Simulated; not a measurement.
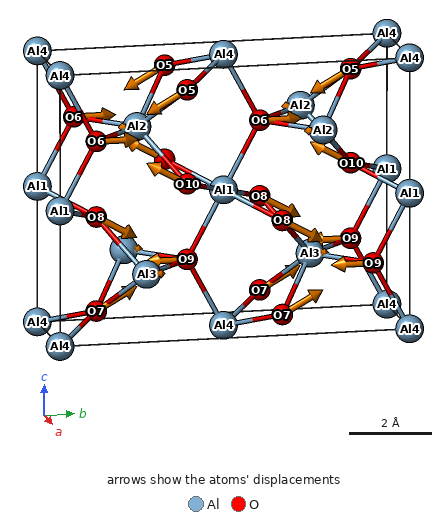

One vibrational mode of solid Al2O3 at the zone centre. The orange arrows give the relative displacements of the atoms. Style: ball-and-stick. Shown: the conventional cell (2 times the calculation's cell), slightly off an axis. Lengths and directions refer to the drawn axes.

The calculation used DFT LDA, scalar-relativistic, plane waves, PAW. Settings: plane-wave cutoff 420 eV; k-point mesh 10 × 10 × 4; occupations gaussian; smearing width 0.05 eV; no spin polarisation.

Frequencies are those without the non-analytic (LO–TO) term.

Q: Describe the mode and give its frequency.

A: This is the A_g mode at 90.7 meV, optical level 26 of 27, counted from below, Raman-active by symmetry. The Al (4a) atoms stay at rest; atoms of one kind move against one another, with no net shift of any sublattice; the kinetic energy is shared as O 97 %, Al 3 %.

Time and hardware: the LDA phonon run behind this took 51 s of wall time on 2 threads of AMD EPYC 9R45 (Zen 5), with a peak memory of 0.75 GiB. The host was shared, so the time is rough. The program was a development build.
